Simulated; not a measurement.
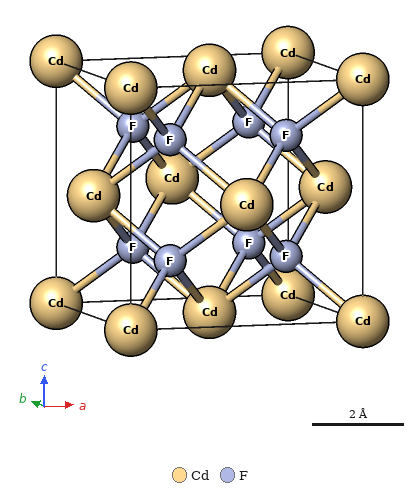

The starting structure (ball-and-stick view of the cell 4 times as large as that of the calculation, set on its symmetry axes, seen slightly off an axis).

**Geometry relaxation of CdF2**

- system: CdF2 (Fm-3m, 3 atoms in the cell)
- method: DFT PBE, scalar-relativistic, plane waves, PAW, no spin polarisation

The structure derives from an entry of the Crystallography Open Database.

**Input file**
```yaml
crystal:
  lattice:
    - [0.0, 2.694, 2.694]
    - [2.694, 0.0, 2.694]
    - [2.694, 2.694, 0.0]
  atoms:
    - { symbol: Cd, position: [0.0, 0.0, 0.0] }
    - { symbol: F, position: [0.25, 0.25, 0.25] }
    - { symbol: F, position: [0.75, 0.75, 0.75] }
basis:
  ecutwfc: 520.0
kpoints:
  mp_grid: { grid: [8, 8, 8] }
hamiltonian:
  xc: pbe
  pseudopotentials: { kind: paw }
scf:
  occupations: { method: gaussian, width: 0.02 }
output:
  forces: true
  stress: true
  eigenvalues: true
  write_density: true
  write_potential: true
  elf: true
  volumetric_format: npy
relax:
  adjacent_minimum: "off"
  f_tol: 0.005
  max_steps: 80
  cell: { stress_tol: 0.05 }
```

Command:
```bash
dft run input.yaml --threads 1 --pin off --max-ram 2048MiB --backend cpu --events-out ev --progress --plain --runs-dir out
```

**The program's output**
```
Engine: dft, aarch64-unknown-linux-gnu
Pseudopotentials: kind: paw
Pseudopotential: Cd, paw, valence charge 20, recommended cutoff 420 eV (normal), Cd.paw
Pseudopotential: F, paw, valence charge 7, recommended cutoff 420 eV (normal), F.paw
Functional definition: PBE
  parameter kappa = 0.804
  parameter beta = 0.06672455060314922
  exchange = pbe_x(kappa = kappa, mu = beta*pi^2/3)
  correlation = pbe_c(beta = beta)
Crystal: 3 atoms, lattice volume = 39.104 Å³
Basis set: ecut = 520 eV, 1067 PW (Γ), exchange–correlation on 60×60×60 points (8 copies of the dense FFT grid, shifted against one another)
Bands: 21, of which v1, the nominal top of the filled ones, is band 17 counted from 1 (16 counted from 0)
Symmetry: 48 space group operations
Space group: Fm-3m (ITA 225), of the structure as read, at distance tolerance 3.4e-5 Å
k-points: 29 of 512
Non-local potential: Cd, projectors of the file, l = 0: 3, l = 1: 2, l = 2: 2, l = 3: 1
Non-local potential: F, projectors of the file, l = 0: 2, l = 1: 2, l = 2: 1
PAW form: soft (Blöchl's): semilocal exchange-correlation on the pseudo side does not see the compensation charge
PAW one-centre angular grid: Cd, 590 points (default); XC on 64 Gauss nodes
PAW one-centre angular grid: F, 110 points (default); XC on 64 Gauss nodes
Initial density: superposition of atomic densities (neutral atoms: chi_scale 0, normalization atom), corrected by the library's trained network
Initial wavefunctions: pseudopotential atomic-orbital guess
Functional: x = pbe(κ = 0.804, μ = 0.2195149727645171), c = pbe(β = 0.06672455060314922)
SCF iter   1: F=—  HF=-9872.146969 eV  |F-HF|=—  |Δ(HF+E_count)|=         —  Δρ=1.38e-3  dr2=1.16e-4  ethr=1.77e-3  ⟨swp⟩=5.1  Hψ=2604  notcnv=0
preconditioner: auto → none  [insulator: Δε(μ)=3.101 eV  Ē_g=16.575 eV  σ=0.020 eV  W_gap=1.00  n_scr=14 (ndim 8)  ℏωp=30.3 eV  f_vac=0.142  D(μ)=0.00/eV (n_scr^D=0)  ε∞_Penn≈4.3]
SCF iter   2: F=—  HF=-9872.147885 eV  |F-HF|=—  |Δ(HF+E_count)|=   9.17e-4  Δρ=6.52e-4  dr2=7.36e-5  ethr=3.40e-7  ⟨swp⟩=3.0  Hψ=1470  notcnv=0
SCF iter   3: F=—  HF=-9872.147951 eV  |F-HF|=—  |Δ(HF+E_count)|=   6.60e-5  Δρ=3.78e-4  dr2=9.32e-6  ethr=2.16e-7  ⟨swp⟩=2.2  Hψ=942  notcnv=0
SCF iter   4: F=—  HF=-9872.147981 eV  |F-HF|=—  |Δ(HF+E_count)|=   2.95e-5  Δρ=7.90e-5  dr2=8.61e-7  ethr=2.74e-8  ⟨swp⟩=2.0  Hψ=986  notcnv=0
iter 5 did not close the SCF: its close was put off for the readings that it lacked (scf_convergence_deferred on its scf_iter line)
SCF iter   5: F=-9872.147982 eV  HF=-9872.147982 eV  |F-HF|=8.85e-8  |Δ(HF+E_count)|=   1.22e-6  Δρ=1.67e-5  dr2=3.91e-8  ethr=2.53e-9  ⟨swp⟩=2.0  Hψ=933  notcnv=0
SCF iter   6: F=-9872.147982 eV  HF=-9872.147982 eV  |F-HF|=5.45e-9  |Δ(HF+E_count)|=   1.08e-7  Δρ=5.91e-6  dr2=8.32e-9  ethr=1.15e-10  ⟨swp⟩=5.0  Hψ=3367  notcnv=0
SCF 1 converged in 6 iterations: F = -9872.147982 eV  dr2 = 8.32e-9
  greatest PAW one-centre occupation: 1.001 electrons in one spin orbital (limit 2), on the Cd atom at site 0 (counted from 0), in its partial waves of l = 1
relax step   1: F+E_penalty+E_count = -9872.14798225 eV  Δ(F+E_penalty+E_count) = +0.000e0 eV  max|allowed force component| = 4.240e-18 eV/Å  Δτ_max = 0.0000 Å  P = +5.449 GPa  Ω = 39.104 Å³  (6 SCF iters, dr2 threshold 1.00e-7 eV, accepted)
Crystal: 3 atoms, lattice volume = 40.954 Å³
Initial density: handed on by an earlier stage of this run
Initial wavefunctions: those handed on with the density
iter 1 solved again at ethr=6.00e-5 eV; its pass at ethr=3.10e-3 eV (dr2=2.04e-2 eV) is discarded
SCF iter   1: F=—  HF=-9872.188750 eV  |F-HF|=—  |Δ(HF+E_count)|=         —  Δρ=5.59e-3  dr2=2.00e-2  ethr=6.00e-5  ⟨swp⟩=1.0  Hψ=3385  notcnv=0
preconditioner: auto → none  [insulator: Δε(μ)=3.020 eV  Ē_g=16.188 eV  σ=0.020 eV  W_gap=1.00  n_scr=14 (ndim 8)  ℏωp=29.6 eV  f_vac=0.148  D(μ)=0.00/eV (n_scr^D=0)  ε∞_Penn≈4.3]
SCF iter   2: F=—  HF=-9872.182068 eV  |F-HF|=—  |Δ(HF+E_count)|=   6.68e-3  Δρ=4.86e-3  dr2=4.55e-3  ethr=5.88e-5  ⟨swp⟩=3.0  Hψ=1099  notcnv=0
SCF iter   3: F=—  HF=-9872.180837 eV  |F-HF|=—  |Δ(HF+E_count)|=   1.23e-3  Δρ=1.23e-3  dr2=4.48e-4  ethr=1.34e-5  ⟨swp⟩=2.9  Hψ=1337  notcnv=0
SCF iter   4: F=—  HF=-9872.180708 eV  |F-HF|=—  |Δ(HF+E_count)|=   1.29e-4  Δρ=4.49e-4  dr2=5.56e-5  ethr=1.32e-6  ⟨swp⟩=2.6  Hψ=1040  notcnv=0
SCF iter   5: F=—  HF=-9872.180714 eV  |F-HF|=—  |Δ(HF+E_count)|=   6.70e-6  Δρ=6.14e-5  dr2=1.01e-6  ethr=1.64e-7  ⟨swp⟩=2.2  Hψ=974  notcnv=0
SCF iter   6: F=-9872.180715 eV  HF=-9872.180715 eV  |F-HF|=2.10e-9  |Δ(HF+E_count)|=   9.83e-7  Δρ=4.94e-6  dr2=4.44e-9  ethr=8.82e-10  ⟨swp⟩=9.2  Hψ=4069  notcnv=0
SCF 2 converged in 6 iterations: F = -9872.180715 eV  dr2 = 4.44e-9
  greatest PAW one-centre occupation: 1.000 electrons in one spin orbital (limit 2), on the Cd atom at site 0 (counted from 0), in its partial waves of l = 1
relax step   2: F+E_penalty+E_count = -9872.18071535 eV  Δ(F+E_penalty+E_count) = -3.273e-2 eV  max|allowed force component| = 3.431e-17 eV/Å  Δτ_max = 0.0000 Å  P = +0.508 GPa  Ω = 40.954 Å³  energy of the carried Pulay correction = -4.134e-4 eV  (6 SCF iters, dr2 threshold 3.00e-7 eV, accepted)
Crystal: 3 atoms, lattice volume = 41.154 Å³
iter 1 solved again at ethr=8.39e-7 eV; its pass at ethr=3.10e-3 eV (dr2=2.85e-4 eV) is discarded
SCF iter   1: F=—  HF=-9872.181084 eV  |F-HF|=—  |Δ(HF+E_count)|=         —  Δρ=5.98e-4  dr2=2.25e-4  ethr=8.39e-7  ⟨swp⟩=2.0  Hψ=3257  notcnv=0
preconditioner: auto → none  [insulator: Δε(μ)=2.927 eV  Ē_g=16.169 eV  σ=0.020 eV  W_gap=1.00  n_scr=14 (ndim 8)  ℏωp=29.5 eV  f_vac=0.148  D(μ)=0.00/eV (n_scr^D=0)  ε∞_Penn≈4.3]
SCF iter   2: F=—  HF=-9872.181034 eV  |F-HF|=—  |Δ(HF+E_count)|=   5.02e-5  Δρ=5.24e-4  dr2=5.38e-5  ethr=6.61e-7  ⟨swp⟩=2.0  Hψ=928  notcnv=0
SCF iter   3: F=—  HF=-9872.181019 eV  |F-HF|=—  |Δ(HF+E_count)|=   1.44e-5  Δρ=1.31e-4  dr2=4.88e-6  ethr=1.58e-7  ⟨swp⟩=2.1  Hψ=977  notcnv=0
SCF iter   4: F=—  HF=-9872.181018 eV  |F-HF|=—  |Δ(HF+E_count)|=   1.50e-6  Δρ=4.54e-5  dr2=5.69e-7  ethr=1.44e-8  ⟨swp⟩=2.6  Hψ=1115  notcnv=0
SCF iter   5: F=-9872.181018 eV  HF=-9872.181018 eV  |F-HF|=9.44e-9  |Δ(HF+E_count)|=   1.06e-7  Δρ=6.04e-6  dr2=9.39e-9  ethr=8.82e-10  ⟨swp⟩=8.3  Hψ=3959  notcnv=0
SCF 3 converged in 5 iterations: F = -9872.181018 eV  dr2 = 9.39e-9
relax step   3: F+E_penalty+E_count = -9872.18101772 eV  Δ(F+E_penalty+E_count) = -3.024e-4 eV  max|allowed force component| = 3.161e-17 eV/Å  Δτ_max = 0.0000 Å  P = +0.047 GPa  Ω = 41.154 Å³  energy of the carried Pulay correction = -4.571e-4 eV  (5 SCF iters, dr2 threshold 3.00e-7 eV, accepted)
Initial wavefunctions: pseudopotential atomic-orbital guess (no wavefunctions were taken with the density)
iter 1 solved again at ethr=1.98e-8 eV; its pass at ethr=3.10e-3 eV (dr2=6.73e-6 eV) is discarded
SCF iter   1: F=—  HF=-9872.180889 eV  |F-HF|=—  |Δ(HF+E_count)|=         —  Δρ=2.35e-4  dr2=7.24e-7  ethr=1.98e-8  ⟨swp⟩=3.0  Hψ=4366  notcnv=0
preconditioner: auto → none  [insulator: Δε(μ)=2.918 eV  Ē_g=16.171 eV  σ=0.020 eV  W_gap=1.00  n_scr=14 (ndim 8)  ℏωp=29.5 eV  f_vac=0.148  D(μ)=0.00/eV (n_scr^D=0)  ε∞_Penn≈4.3]
SCF iter   2: F=—  HF=-9872.181275 eV  |F-HF|=—  |Δ(HF+E_count)|=   3.85e-4  Δρ=1.17e-4  dr2=2.05e-7  ethr=2.13e-9  ⟨swp⟩=2.0  Hψ=1005  notcnv=0
SCF iter   3: F=—  HF=-9872.181416 eV  |F-HF|=—  |Δ(HF+E_count)|=   1.41e-4  Δρ=2.06e-5  dr2=4.52e-8  ethr=6.02e-10  ⟨swp⟩=2.3  Hψ=1103  notcnv=0
SCF iter   4: F=—  HF=-9872.181419 eV  |F-HF|=—  |Δ(HF+E_count)|=   2.68e-6  Δρ=1.31e-6  dr2=5.66e-10  ethr=1.33e-10  ⟨swp⟩=2.0  Hψ=1061  notcnv=0
SCF iter   5: F=—  HF=-9872.181419 eV  |F-HF|=—  |Δ(HF+E_count)|=   2.66e-9  Δρ=9.37e-7  dr2=1.29e-10  ethr=1.66e-12  ⟨swp⟩=2.0  Hψ=986  notcnv=0
SCF iter   6: F=-9872.181419 eV  HF=-9872.181419 eV  |F-HF|=1.04e-10  |Δ(HF+E_count)|=  2.22e-10  Δρ=2.53e-7  dr2=8.72e-12  ethr=1.00e-12  ⟨swp⟩=5.1  Hψ=2531  notcnv=0
SCF 4 converged in 6 iterations: F = -9872.181419 eV  dr2 = 8.72e-12
relax step   4: F+E_penalty+E_count = -9872.18141880 eV  Δ(F+E_penalty+E_count) = -4.011e-4 eV  max|allowed force component| = 3.739e-17 eV/Å  Δτ_max = 0.0000 Å  P = +0.039 GPa  Ω = 41.154 Å³  stress off target by 3.85e-2 GPa  SCF on the basis re-selected at this cell (its energy is not comparable with the rows above)  (6 SCF iters)
```

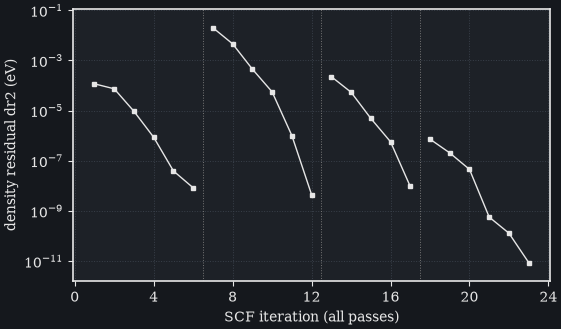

Convergence of the self-consistent field: density residual dr2 against the SCF iteration. The dotted lines part the SCF passes of the relaxation: geometry steps, rejected trials and re-solves on a re-selected basis. The passes take 6, 6, 5 and 6 iterations.

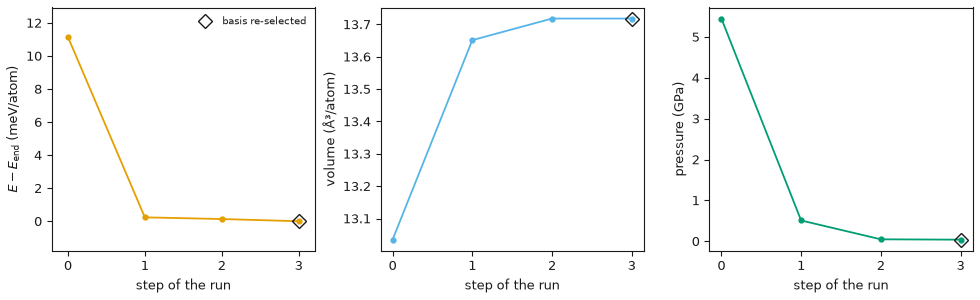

Progress of the relaxation, step by step (the first geometry is step 0 here and step 1 in the log).

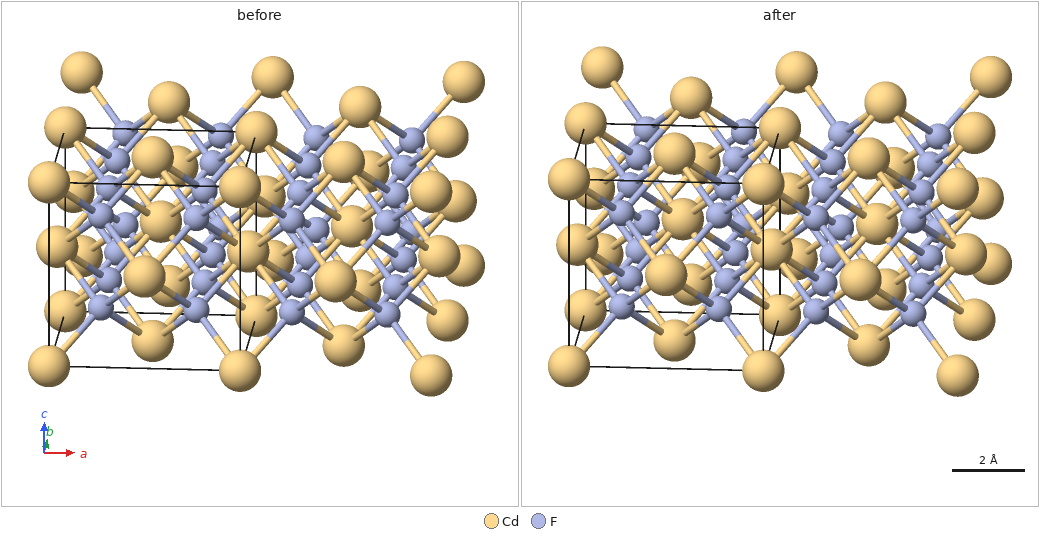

Before (left) and after (right) the relaxation, at one scale (ball-and-stick view of the cell 4 times as large as that of the calculation, set on its symmetry axes, repeated 2 × 2 × 1, seen at an oblique angle). After 2 geometry steps the energy has fallen by 11.0 meV per atom. All forces vanish by symmetry, so only the cell relaxes. Pressure: 5.45 GPa at the start and 0.04 GPa at the end. No atom moves by more than 0.005 Å relative to the cell. Cell: a = b = c 5.388 → 5.481 Å (+1.7 %). Volume +5.2 %. Distances before and after: Cd1–F2 2.333 → 2.373 Å. The space group stays Fm-3m (No. 225). A last SCF at the same geometry on a re-selected plane-wave basis shifts the energy by −0.1 meV per atom. (Atoms are counted from 1 in the order of the input.)

```
basis re-selected at this cell: Δ(F+E_penalty+E_count) = -4.011e-4 eV, ΔP = -0.009 GPa vs the last step (what re-selecting the basis moved, of the pressure what is left beyond the Pulay correction that the steps carried, after the strain that the cell walked since its last selection, with what the two solves' SCF thresholds leave and, on support functions, any second-order correction that the steps lacked; it is no measure of the basis error at this ecutwfc). This SCF's stress stands 3.85e-2 GPa from its target on what of the cell is left free (relax.cell.stress_tol is 5.00e-2 GPa) and its largest allowed force component is 3.74e-17 eV/Å (relax.f_tol is 5.00e-3 eV/Å): within both
SCF converged after 6 iterations
Free energy (F): -9872.181419 eV
Harris-Foulkes:  -9872.181419 eV  (|F-HF|=1.04e-10)
Internal energy: -9872.181419 eV  (E = F + TS)
E sigma→0 (E₀):  -9872.181419 eV
Fermi energy:    7.149627 eV
--- Per-component energies (eV) ---
  E_band       = -505.189761
  E_kinetic    = 916.829164
  E_local      = -4337.503729  (includes V_loc(G=0)·N_el)
  E_nonlocal   = 184.212040
  E_hartree    = 1916.600449
  E_xc         = -334.732596
  E_vxc        = -424.006245  (∫ρ·V_xc dr)
  E_paw        = -4487.792379  (= ΣΔE_a)
  E_vpaw       = -677.923474  (= ΣTr[D̂ρ^β])
  E_aug_tail   = 0.001530  (compensation charges beyond the density's cutoff)
  E_ewald      = -3729.795898
  E_smearing   = -0.000000  (= −TS)
  E_closure    = -0.000000  (closes the sum)
  Σ components = -9872.181419   (vs F -9872.181419, Δ=0.00e0)
--- Forces (eV/Å), atoms counted from 1 ---
  atom   1  Cd     0.00000000    -0.00000000     0.00000000
  atom   2  F      0.00000000    -0.00000000    -0.00000000
  atom   3  F     -0.00000000     0.00000000     0.00000000
  max |Σ_I F_I| component: 9.25e-18 eV/Å
--- Stress (GPa, compression-positive) ---
        0.038537      -0.000000      -0.000000
       -0.000000       0.038537      -0.000000
       -0.000000      -0.000000       0.038537
  P = ⅓ Tr σ = 0.0385 GPa (0.385 kbar)
--- Band table (eV; the first three rows and the last of 29) ---
  k-point 0: bands = ["-92.8154", "-53.9153", "-53.9153", "-53.9153", "-14.8373", "-13.8723", "0.2131", "0.2131", "0.2131", "1.2077", "1.2077", "4.8358", "4.8358", "4.8358", "5.1328", "5.1328", "5.1328", "8.6084", "18.1417", "18.1417", "18.1417"]
  k-point 1: bands = ["-92.8154", "-53.9155", "-53.9153", "-53.9153", "-14.7938", "-13.9102", "0.2641", "0.2641", "0.3569", "1.1943", "1.1943", "4.3673", "4.7195", "4.7195", "5.0609", "5.1635", "5.1635", "9.1666", "17.4374", "18.3508", "18.3508"]
  k-point 2: bands = ["-92.8154", "-53.9162", "-53.9154", "-53.9154", "-14.6753", "-14.0135", "0.3802", "0.3802", "0.7386", "1.1852", "1.1852", "3.6822", "4.4489", "4.4489", "4.6011", "5.2128", "5.2128", "10.4126", "16.2750", "18.8872", "18.8872"]
  k-point 28: bands = ["-92.8154", "-53.9165", "-53.9165", "-53.9160", "-14.3131", "-14.3131", "0.7434", "1.0164", "1.0552", "1.1507", "1.1507", "2.3749", "3.2214", "4.2696", "4.2696", "5.1872", "5.6906", "13.3558", "17.0255", "17.0255", "17.0405"]
--- Relaxed structure (3 steps of the walk, 3 accepted, 1 SCFs on fresh bases) ---
  F+E_penalty+E_count = -9872.18141880 eV   max|allowed force component| = 3.739e-17 eV/Å   (the final SCF, on the basis selected at the relaxed cell)
  cell:  # Å, volume = 41.1538 Å³
    - [2.7387624676813798e-34, 2.7402705264754994, 2.7402705264754994]
    - [2.7402705264754994, 4.0126054759052775e-34, 2.7402705264754994]
    - [2.7402705264754994, 2.7402705264754994, -2.5476860164477985e-35]
  atoms:
    - { symbol: Cd, position: [2.212485350104976e-34, -1.838902521197271e-34, -1.9726352448344977e-34] }
    - { symbol: F, position: [0.25, 0.25, 0.25] }
    - { symbol: F, position: [0.7500000000000001, 0.7500000000000001, 0.7500000000000001] }
```

**Trajectory as extended XYZ (Å, eV, eV/Å), 4 frames, from step=1 to step=4**
```
3
Lattice="0.0000 2.6940 2.6940 2.6940 0.0000 2.6940 2.6940 2.6940 0.0000" Properties=species:S:1:pos:R:3:forces:R:3 step=1 energy=-9872.14798 pressure_GPa=5.45
Cd    0.0000    0.0000    0.0000    0.0000   0.0000   0.0000
F     1.3470    1.3470    1.3470    0.0000   0.0000   0.0000
F     4.0410    4.0410    4.0410    0.0000   0.0000   0.0000
3
Lattice="0.0000 2.7358 2.7358 2.7358 0.0000 2.7358 2.7358 2.7358 0.0000" Properties=species:S:1:pos:R:3:forces:R:3 step=2 energy=-9872.18072 pressure_GPa=0.51
Cd    0.0000    0.0000    0.0000    0.0000   0.0000   0.0000
F     1.3679    1.3679    1.3679    0.0000   0.0000   0.0000
F     4.1037    4.1037    4.1037    0.0000   0.0000   0.0000
3
Lattice="0.0000 2.7403 2.7403 2.7403 0.0000 2.7403 2.7403 2.7403 0.0000" Properties=species:S:1:pos:R:3:forces:R:3 step=3 energy=-9872.18102 pressure_GPa=0.05
Cd    0.0000    0.0000    0.0000    0.0000   0.0000   0.0000
F     1.3701    1.3701    1.3701    0.0000   0.0000   0.0000
F     4.1104    4.1104    4.1104    0.0000   0.0000   0.0000
3
Lattice="0.0000 2.7403 2.7403 2.7403 0.0000 2.7403 2.7403 2.7403 0.0000" Properties=species:S:1:pos:R:3:forces:R:3 step=4 energy=-9872.18142 pressure_GPa=0.04
Cd    0.0000    0.0000    0.0000    0.0000   0.0000   0.0000
F     1.3701    1.3701    1.3701    0.0000   0.0000   0.0000
F     4.1104    4.1104    4.1104    0.0000   0.0000   0.0000
```

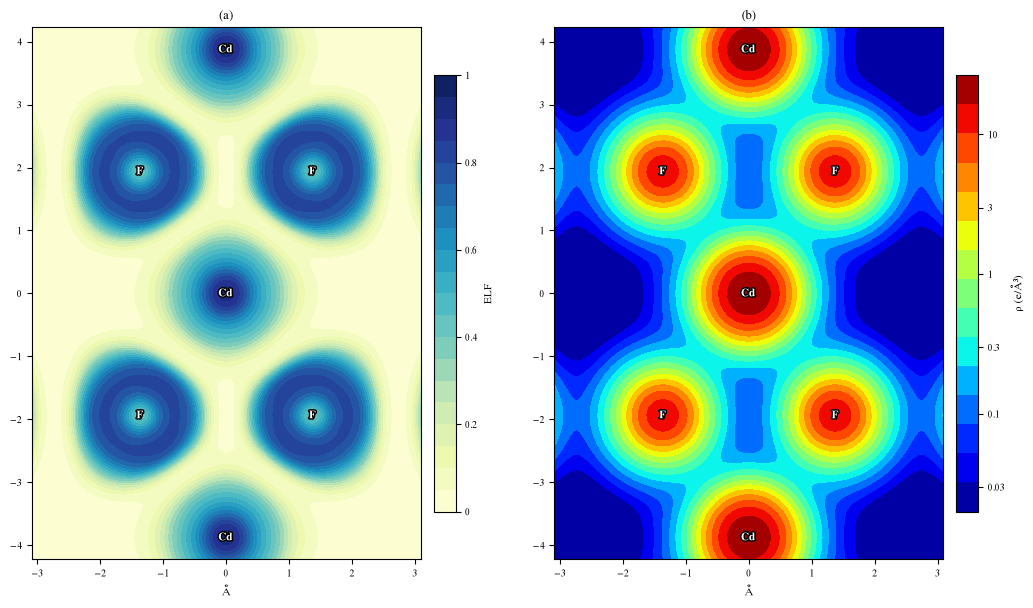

(a) electron localisation function; (b) valence charge density (pseudo) on the (011) plane of the conventional cell. Atoms in the plane: Cd and F. Away from the nuclei the density in this plane falls to 0.006 e/Å³ at its lowest. The strong features right at Cd lie inside the PAW spheres (semicore, d or f shells) and say nothing about bonding. The plotted fields are those of the smooth pseudo-waves, so they aren't physical inside the PAW spheres.

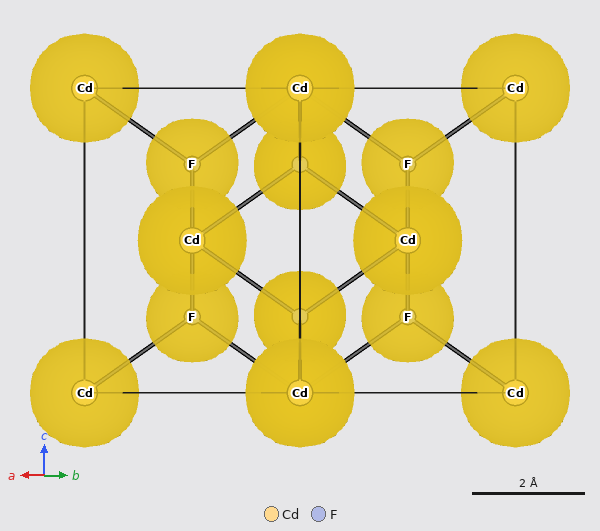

Isosurface of the valence charge density (pseudo) at 0.6 e/Å³ (yellow), seen along [110]. Sticks mark near contacts. The outline is the cell set on symmetry axes. At this value the density breaks into separate islands; it holds about 85 % of the electrons treated as valence (semicore included). It is pinched off along the Cd–F (2.37 Å) contacts. On the grid the lowest density along these lines, outside the cores, is 0.28 e/Å³ (Cd–F, 2.37 Å).

**Summary**

| quantity | value |
| --- | --- |
| outcome | converged |
| space group (tolerance 0.01 Å) | Fm-3m (225) |
| electrons treated | 34 |
| free energy | −9872.1814 eV |
| Fermi energy | 7.150 eV |
| gap on the k-point mesh | 2.92 eV |
| pressure | 0.04 GPa |
| final volume | 41.15 Å³ |
| largest force (length of the vector) at the end | under 0.001 eV/Å |
| final cell | a = 3.875 Å, b = 3.875 Å, c = 3.875 Å, α = 60.00°, β = 60.00°, γ = 60.00° |
| hardware | 1 thread of Arm Neoverse N1, 98 GiB of memory available, shared host |
| wall time | 14 s |
| peak memory | 0.33 GiB |
